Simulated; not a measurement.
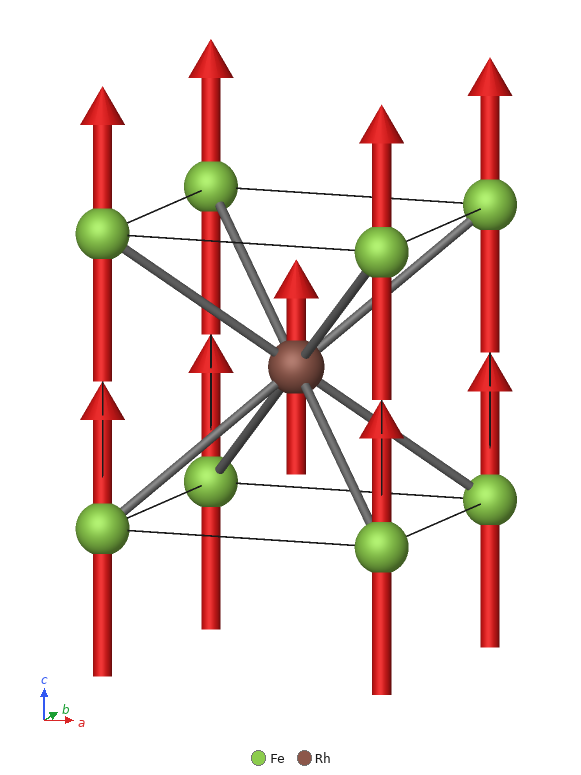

Ball-and-stick model, viewed slightly off an axis. The wireframe shows the simulation cell. Arrows are the site magnetic moments above 0.25 μB; longer means larger, and red and blue are up and down (without spin-orbit coupling the axis itself is arbitrary).

This is the state reached for FeRh. Results below were computed with an electronic-structure code, DFT PBEsol, scalar-relativistic, plane waves, PAW; the settings were a kinetic-energy cutoff of 420 eV, k-point mesh 14×14×14, Gaussian smearing of 0.1 eV, collinear spins.

**Read the magnetic state from the picture.**

Ferromagnetic (within this cell). Site moments: 1 Fe +3.2 μB and 1 Rh +1.0 μB. The net spin moment of the whole cell is 4.2 μB.

Provenance: a structure as deposited in the Crystallography Open Database, with elements exchanged, so it need not be a known form of the compound. The geometry was optimised with DFT PBEsol, scalar-relativistic, plane waves, PAW.

Cost: the PBEsol cell relaxation behind this (2 atoms in its input) took 32 s on one thread (processor not recorded). The program was a development build.
